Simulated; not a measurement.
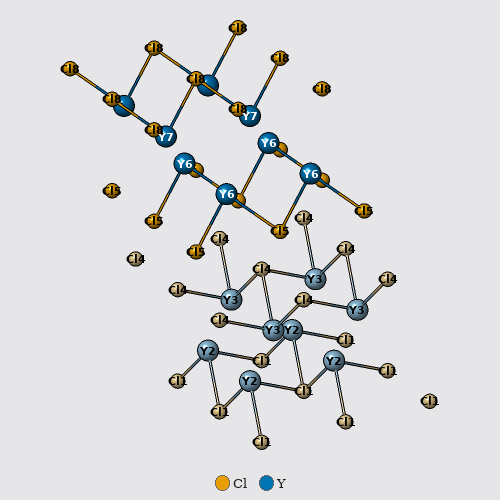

The system is a bilayer of two YCl sheets, the upper one turned by 180 degrees about the normal (8 atoms in the cell); the picture shows the structure at the first grid point; the lower layer is drawn fainter. The upper layer of a bilayer is slid over the lower one; relaxed at each slide: nothing; the origin of the map has Cl5 above Cl4; the distance between the facing planes is held at 3.56 Å. Places are given modulo a cell vector. The map is drawn in real space over the plane of the slide. The grid has 6 × 6 points; 7 points were computed and 29 follow by symmetry. Energies are in mJ/m², from the lowest grid point. At a held distance the lowest stacking need not be the one that binds best once the distance relaxes. All numbers below come from DFT PBE+D3(BJ), scalar-relativistic, plane waves, PAW. Settings: cutoff 420 eV, k-mesh 9×9×1, gaussian smearing 0.1 eV, no spin polarisation.

Its coordinates:

```xyz
8
Lattice="3.6876 0.0000 0.0000 -1.8438 3.1936 0.0000 0.0000 0.0000 30.2242" Properties=species:S:1:pos:R:3 pbc="T T T"
Cl    0.0000    0.0000    4.5000
Y     0.0000    2.1291    6.2671
Y     1.8438    1.0645    9.0950
Cl    0.0000    0.0000   10.8621
Cl    0.0000    0.0000   14.4221
Y     0.0000   -2.1291   16.1892
Y    -1.8438   -1.0645   19.0171
Cl    0.0000    0.0000   20.7842
```

Range: slide of the upper layer along the first cell vector from 0.000 to 0.833; slide of the upper layer along the second cell vector from 0.000 to 0.833.

Predict the map.

Answer. The lowest grid point is at (2/6, 4/6) of the cell vectors; the map holds 2 wells of about this depth. The highest grid point, (0/6, 0/6) of the cell vectors, lies 23.5 mJ/m² above the lowest. On the interpolated surface the easiest way out of the lowest well to a well of about the same depth near (4/6, 2/6) of the cell vectors passes a barrier of about 2.3 mJ/m². Facing atoms of the upper layer at the lowest point: Cl above Y of a deeper plane, the Y behind them above Cl; at the highest: Cl above Cl, the Y behind them above Y.

```csv
"second ↓, first →",0/6,1/6,2/6,3/6,4/6,5/6
5/6,18.1,10.1,2.4,2.4,10.1,18.1
4/6,7.5,2.4,0.0,2.4,7.5,10.1
3/6,2.3,2.4,2.4,2.3,2.4,2.4
2/6,7.5,10.1,7.5,2.4,0.0,2.4
1/6,18.1,18.1,10.1,2.4,2.4,10.1
0/6,23.5,18.1,7.5,2.3,7.5,18.1
```

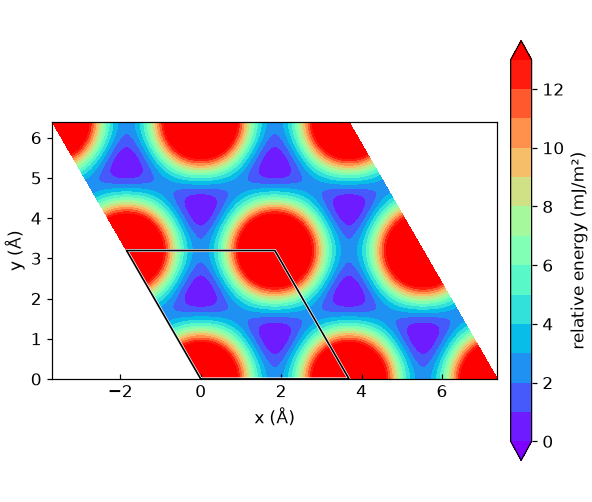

The picture shows filled contours, the outline of one cell of the 2 × 2 shown, one colour for all values above the top of the scale. Between grid points the surface is interpolated.

Each point was launched as `dft run input.yaml --threads 1 --pin off --max-ram 3072MiB --backend cpu --events-out ev --progress --plain --runs-dir out`. The whole map (7 points run) took 5 min on 1 thread of Intel(R) Xeon(R) Platinum 8259CL CPU @ 2.50GHz (Skylake/Cascade Lake), with other jobs on the host.
